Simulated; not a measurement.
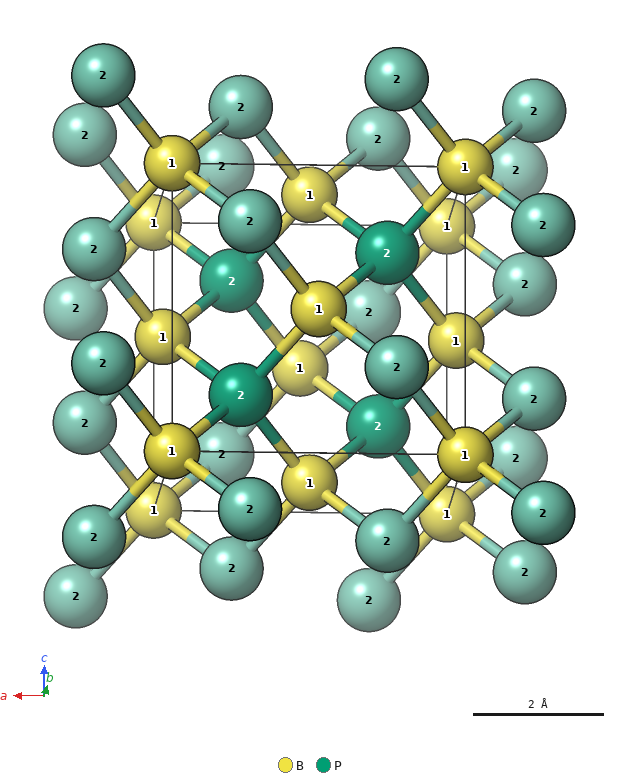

Fig. 1: The structure (ball-and-stick view of the cell 4 times as large as that of the calculation, set on its symmetry axes, seen at an oblique angle; neighbours outside the cell are drawn fainter; atoms are numbered from 1 in the order of the input). An atom can appear more than once, as a periodic image.

Single-point calculation of BP

The run: single-point calculation of BP (F-43m, 2 atoms in the cell). Method and program: DFT r2SCAN, scalar-relativistic, plane waves, PAW, no spin polarisation.

The structure derives from an entry of the Crystallography Open Database. Figures and captions count atoms from 1; the log counts them from 0 in places.

The program's output
```
Engine: dft, x86_64-unknown-linux-gnu
Pseudopotentials: kind: paw
Pseudopotential: B, paw, valence charge 3, recommended cutoff 500 eV (meta_gga), B.paw
Pseudopotential: P, paw, valence charge 5, recommended cutoff 500 eV (meta_gga), P.paw
Functional definition: r2SCAN
  parameter k0 = 0.174
  parameter k1 = 0.065
  parameter a1 = 4.9479
  exchange = r2scan_x(k0 = k0, k1 = k1, a1 = a1)
  correlation = r2scan_c
Crystal: 2 atoms, lattice volume = 23.363 Å³
Basis set: ecut = 500 eV, 609 PW (Γ), exchange–correlation on 96×96×96 points (64 copies of the dense FFT grid, shifted against one another)
Bands: 8, of which v1, the nominal top of the filled ones, is band 4 counted from 1 (3 counted from 0)
Symmetry: 24 space group operations
Space group: F-43m (ITA 216), of the structure as read, at distance tolerance 2.9e-5 Å
k-points: 72 of 1728 (time reversal used)
Non-local potential: B, projectors of the file, l = 0: 2, l = 1: 2, l = 2: 1
Non-local potential: P, projectors of the file, l = 0: 2, l = 1: 2, l = 2: 2
PAW form: soft (Blöchl's): semilocal exchange-correlation on the pseudo side does not see the compensation charge
PAW frozen core: B, regenerated for the run's functional (the file was generated under x = pbe(κ = 0.804, μ = 0.2195149727645171), c = pbe(β = 0.06672455060314922))
PAW frozen core: P, regenerated for the run's functional (the file was generated under x = pbe(κ = 0.804, μ = 0.2195149727645171), c = pbe(β = 0.06672455060314922))
PAW one-centre angular grid: B, 302 points (default); XC on 160 Gauss nodes
PAW one-centre angular grid: P, 302 points (default); XC on 160 Gauss nodes
Initial density: superposition of atomic densities (neutral atoms: chi_scale 0, normalization atom), corrected by the library's trained network
Initial wavefunctions: pseudopotential atomic-orbital guess
Functional: x = r2scan, c = r2scan; τ floored in thin density (d = 2e-4 eV/Å³)
SCF iter   1: F=—  HF=-916.651440 eV  |F-HF|=—  |Δ(HF+E_count)|=         —  Δρ=4.39e-3  dr2=2.29e-3  dr2_τ=1.31e-1  ethr=1.77e-3  ⟨swp⟩=6.2  Hψ=5464  notcnv=0
preconditioner: auto → none  [insulator: Δε(μ)=1.366 eV  Ē_g=13.602 eV  σ=0.050 eV  W_gap=1.00  n_scr=0 (ndim 8)  ℏωp=21.7 eV  f_vac=0.000  D(μ)=0.00/eV (n_scr^D=0)  ε∞_Penn≈3.6]
SCF iter   2: F=—  HF=-916.687291 eV  |F-HF|=—  |Δ(HF+E_count)|=   3.59e-2  Δρ=2.93e-3  dr2=9.34e-4  dr2_τ=3.90e-5  ethr=2.86e-5  ⟨swp⟩=2.2  Hψ=1748  notcnv=0
SCF iter   3: F=—  HF=-916.687435 eV  |F-HF|=—  |Δ(HF+E_count)|=   1.43e-4  Δρ=9.34e-4  dr2=2.32e-4  dr2_τ=1.59e-5  ethr=1.17e-5  ⟨swp⟩=2.2  Hψ=872  notcnv=0
SCF iter   4: F=—  HF=-916.687374 eV  |F-HF|=—  |Δ(HF+E_count)|=   6.12e-5  Δρ=2.76e-4  dr2=9.68e-6  dr2_τ=6.39e-7  ethr=2.90e-6  ⟨swp⟩=2.3  Hψ=850  notcnv=0
SCF iter   5: F=—  HF=-916.687374 eV  |F-HF|=—  |Δ(HF+E_count)|=   6.24e-7  Δρ=4.48e-5  dr2=2.02e-7  dr2_τ=2.39e-8  ethr=1.21e-7  ⟨swp⟩=2.1  Hψ=853  notcnv=0
SCF iter   6: F=-916.687374 eV  HF=-916.687374 eV  |F-HF|=5.27e-9  |Δ(HF+E_count)|=   5.31e-8  Δρ=7.82e-6  dr2=6.14e-9  dr2_τ=4.61e-10  ethr=1.25e-9  ⟨swp⟩=9.8  Hψ=4082  notcnv=0
SCF 1 converged in 6 iterations: F = -916.687374 eV  dr2 = 6.14e-9
  greatest PAW one-centre occupation: 0.773 electrons in one spin orbital (limit 2), on the P atom at site 1 (counted from 0), in its partial waves of l = 0
SCF converged after 6 iterations
Free energy (F): -916.687374 eV
Harris-Foulkes:  -916.687374 eV  (|F-HF|=5.27e-9)
Internal energy: -916.687374 eV  (E = F + TS)
E sigma→0 (E₀):  -916.687374 eV
Fermi energy:    9.939562 eV
--- Per-component energies (eV) ---
  E_band       = 19.079215
  E_kinetic    = 121.437732
  E_local      = -66.814712  (includes V_loc(G=0)·N_el)
  E_nonlocal   = 44.157471
  E_hartree    = 17.047607
  E_xc         = -91.084411
  E_vxc        = -108.110229  (∫ρ·V_xc dr)
  E_paw        = -655.830258  (= ΣΔE_a)
  E_vpaw       = -10.618896  (= ΣTr[D̂ρ^β])
  E_aug_tail   = -0.000001  (compensation charges beyond the density's cutoff)
  E_vtau       = 4.932686  (kinetic-family band-sum trace: ∫τ·v_τ [+ j·A + Jᵃ·Aᵃ] dr)
  E_ewald      = -285.491518
  E_core_change = -0.109284  (= ΣΔE_core)
  E_smearing   = -0.000000  (= −TS)
  E_closure    = -0.000000  (closes the sum)
  Σ components = -916.687374   (vs F -916.687374, Δ=0.00e0)
--- Forces (eV/Å), atoms counted from 1 ---
  atom   1  B     -0.00000000    -0.00000000     0.00000000
  atom   2  P      0.00000000     0.00000000    -0.00000000
  max |Σ_I F_I| component: 2.41e-16 eV/Å
--- Stress (GPa, compression-positive) ---
       -0.166097       0.000000      -0.000000
       -0.000000      -0.166097       0.000000
       -0.000000       0.000000      -0.166097
  P = ⅓ Tr σ = -0.1661 GPa (-1.661 kbar)
--- Band table (eV; the first three rows and the last of 72) ---
  k-point 0: bands = ["-7.0425", "9.2342", "9.2342", "9.2342", "12.8344", "12.8344", "12.8344", "17.2140"]
  k-point 1: bands = ["-6.9109", "8.2181", "9.0066", "9.0066", "13.1493", "13.1493", "13.2325", "17.5957"]
  k-point 2: bands = ["-6.5195", "6.2401", "8.5265", "8.5265", "13.5535", "13.7977", "13.7977", "18.5700"]
  k-point 71: bands = ["-1.5966", "0.6072", "3.2962", "3.4986", "14.9778", "16.3973", "17.0164", "17.1121"]
```

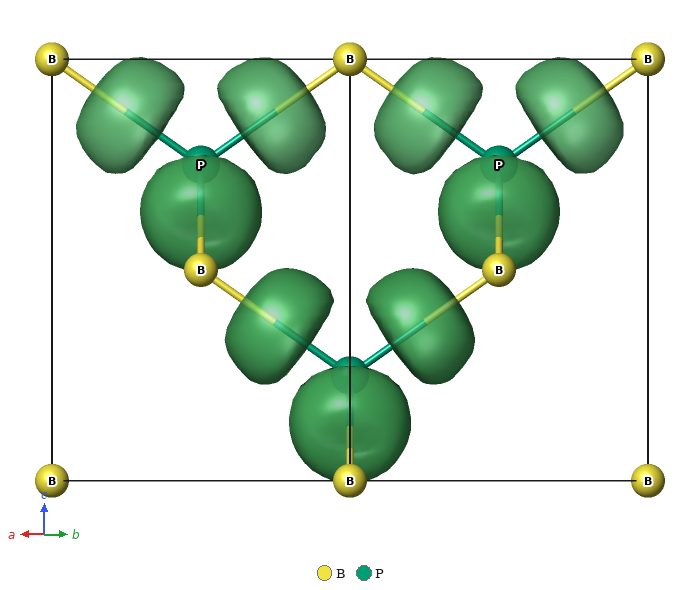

Fig. 2: Isosurface of the electron localisation function at 0.75 (green), seen along [110]. Only the valence region is drawn (cores and ρ < 0.01 e/Å³ removed). Sticks mark near contacts. The outline is the cell set on symmetry axes. The ELF exceeds this value in 16 regions between bonded B–P atoms (shared pairs), counted in one cell of 8 atoms. Profiles from the grid: B–P (1.97 Å): the ELF peaks at about 0.95 between the atoms (a covalent bond). The plotted fields are those of the smooth pseudo-waves, so they aren't physical inside the PAW spheres.

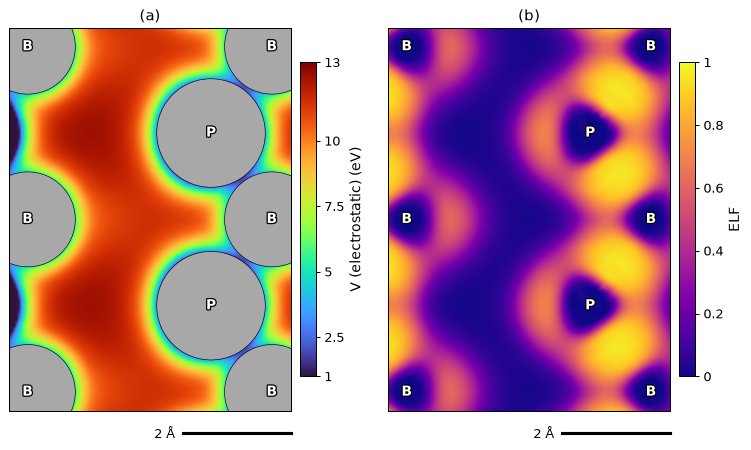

Fig. 3: (a) electrostatic potential (local pseudopotential plus Hartree) felt by an electron; (b) electron localisation function on the (110) plane of the conventional cell. Grey discs, where drawn, cover atomic cores. The section cuts through B and P sites. Outside the cores the potential energy rises away from the atoms and is highest about 1.9 Å from the nearest atoms; outside the discs it spans about 11 eV, and its zero is arbitrary.

The run was set up as follows.

The input
```yaml
crystal:
  lattice:
    - [0.0, 2.269, 2.269]
    - [2.269, 0.0, 2.269]
    - [2.269, 2.269, 0.0]
  atoms:
    - { symbol: B, position: [0.0, 0.0, 0.0] }
    - { symbol: P, position: [0.75, 0.75, 0.75] }
basis:
  ecutwfc: 500
kpoints:
  mp_grid: { grid: [12, 12, 12] }
hamiltonian:
  xc: r2scan
scf:
  occupations: { method: gaussian, width: 0.05 }
output:
  forces: true
  stress: true
  eigenvalues: true
  write_density: true
  write_potential: true
  elf: true
  volumetric_format: npy
```

Launched with:
```bash
dft run input.yaml --threads 1 --pin off --max-ram 2560MiB --backend cpu --events-out ev --progress --plain --runs-dir out
```

Summary

| quantity | value |
| --- | --- |
| outcome | converged |
| space group (tolerance 0.01 Å) | F-43m (216) |
| electrons treated | 8 |
| free energy | −916.6874 eV |
| Fermi energy | 9.940 eV |
| gap on the k-point mesh | 1.41 eV |
| pressure | −0.17 GPa |
| largest force (length of the vector) | under 0.001 eV/Å |
| hardware | 1 thread of AMD EPYC (Zen 3), 32 GiB of memory available, shared host |
| wall time | 5.3 s |
| peak memory | 0.4 GiB |
